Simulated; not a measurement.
The structure in question:

```
In P F
1.0
     7.18573    0.00000    0.00000
    -3.59287    6.22303    0.00000
     0.00000    0.00000    6.81099
In P F
6 6 1
Direct
  0.67092 0.00000 0.49999
  0.32908 0.32908 0.49999
  0.00000 0.67092 0.49999
  0.30794 0.00000 0.00151
  0.00000 0.30794 0.00151
  0.69206 0.69206 0.00151
  0.64987 0.00000 0.87081
  0.35013 0.35013 0.87081
  0.00000 0.64987 0.87081
  0.33988 0.00000 0.37500
  0.00000 0.33988 0.37500
  0.66012 0.66012 0.37500
  0.00000 0.00000 0.13522
```

### Say what kind of structure these coordinates give.

It has the composition In6P6F. Its lattice is primitive hexagonal, its space group P31m (No. 157). The cell has 13 atoms, namely 6 In, 6 P, 1 F. Each P is bonded to four In in a distorted tetrahedral arrangement at 2.53 to 2.61 Å. The neighbours of F are three In in a trigonal pyramidal arrangement at 2.39 Å. In takes two kinds of site: 3c with four P in a tetrahedral arrangement at 2.53 to 2.55 Å; 3c with four P and one F in a distorted trigonal bipyramidal arrangement (2.54 to 2.61 Å to P, 2.39 Å to F). The bonds build a three-dimensional framework.

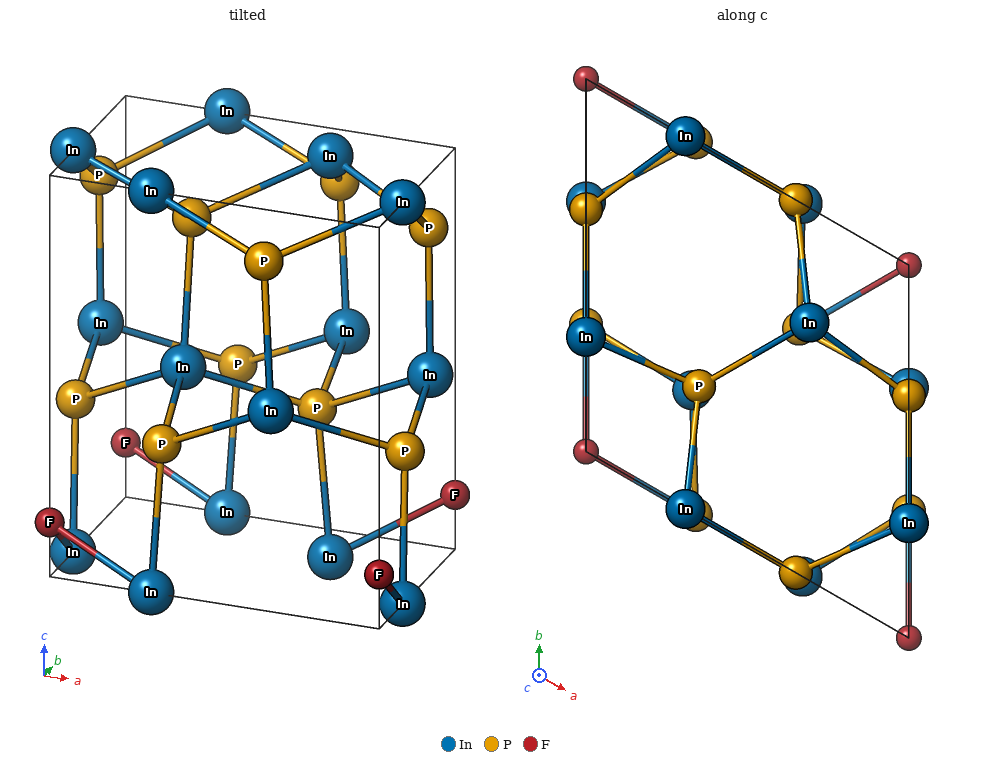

The image is a ball-and-stick drawing of a crystal, viewed slightly off an axis and along the c axis. The lines enclose the conventional unit cell; boundary atoms appear with their images. Colours: indium blue, phosphorus orange, fluorine red.

It goes back to a structure listed in the Materials Project, repeated into a supercell with a point defect put in. Later steps of the study changed the cell or its atoms. A calculation with the program used it as input.

Cost: the PBEsol path search behind this (13 atoms in its input) took 79 s (wall time) on 4 threads of Intel Xeon at 2.8 GHz (Skylake/Cascade Lake), with a peak memory of 1.4 GiB. Launch command: `dft run input.yaml --threads 4 --pin off --max-ram 8192MiB --backend cpu --events-out ev --progress --plain --runs-dir out`. The host was shared with other jobs. The program was a development build.
